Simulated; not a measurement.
Scan of the smearing width.
Ni₃Sn (Fm-3m, 4 atoms in the cell); DFT PBE, scalar-relativistic, plane waves, PAW; cutoff 420 eV, 12×12×12 k-mesh, no spin polarisation, Gaussian smearing.
ΔE is the free energy less its value at the smallest setting, 0.01 eV.
Dashed lines or grey bands mark the tolerance: 1 meV/atom.
On logarithmic panels, open markers lie below the reference value and filled ones above.
Values: 0.5 eV, 0.2 eV, 0.1 eV, 0.05 eV, 0.02 eV and 0.01 eV.

How do the results converge (to 1 meV/atom)?

The free energy is within 1 meV/atom of the smallest setting's value from 0.05 eV down. It is off by 52 meV/atom at 0.5 eV, 6.8 meV/atom at 0.2 eV and 1.5 meV/atom at 0.1 eV (always below it). The free energy falls with the width because it holds the −TS term of the fractional occupations.

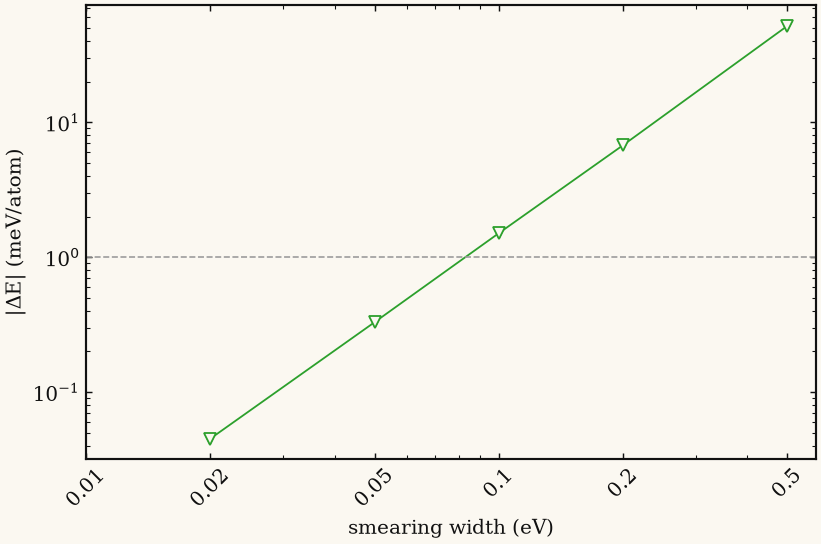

Time and hardware: 6 timed runs behind this (PBE single point; inputs of 4 atoms) took 6 to 8.7 s of wall time each (median 7.1 s), on one thread of Intel Xeon Platinum 8375C (Ice Lake). The hosts were shared with other jobs. The program was a development build.
